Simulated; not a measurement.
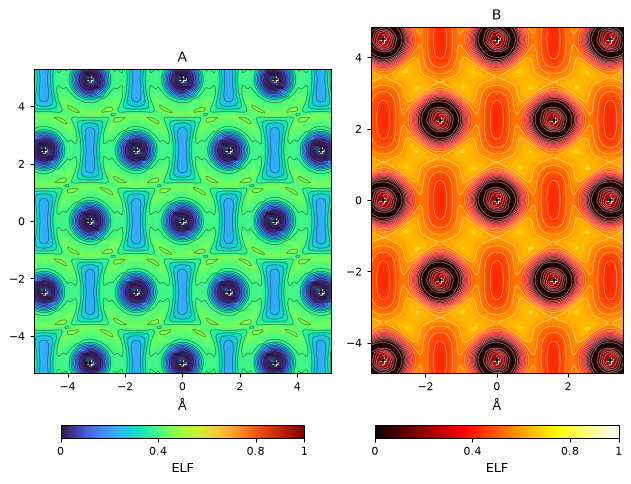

The electron localisation function of 2 systems, each on a plane through atoms (crosses mark nuclei in the plane).

These are results of an electronic-structure code, Kohn-Sham DFT of a periodic cell, HSE06, built-in PAW, not measurements.

System 1: Ge, the (011̄) plane of the conventional cell. Space group I4/mmm; a generated structure, not necessarily the stable one.

System 2: Al, the (11̄0) plane of the conventional cell. Space group Im-3m; a cell that goes back to a database of computed crystals (as listed there, or changed since), not necessarily the ambient phase; computed pressure about 4 GPa in this cell.

```xyz
2
Lattice="3.1824 0.0000 0.0000 0.0000 3.1824 0.0000 0.0000 0.0000 3.1824" Properties=species:S:1:pos:R:3 pbc="T T T"
Al    0.0000    0.0000    0.0000
Al    1.5912    1.5912    1.5912
```

Which map belongs to which system?

Panel A is system 1, Ge: the plane holds Ge. Ge–Ge (2.95 Å): the ELF is about 0.40 at the midpoint. Panel B is system 2, Al: the plane holds Al. Al–Al (2.76 Å): the ELF peaks at about 0.65 between the atoms.

Of two timed runs behind this (HSE06 band structure), the shorter needed 10 s of wall time and the longer 25 s, on one NVIDIA H100 GPU, with 2 threads of AMD EPYC 7R13 (Zen 3). The hosts were shared with other jobs. The program was a development build.
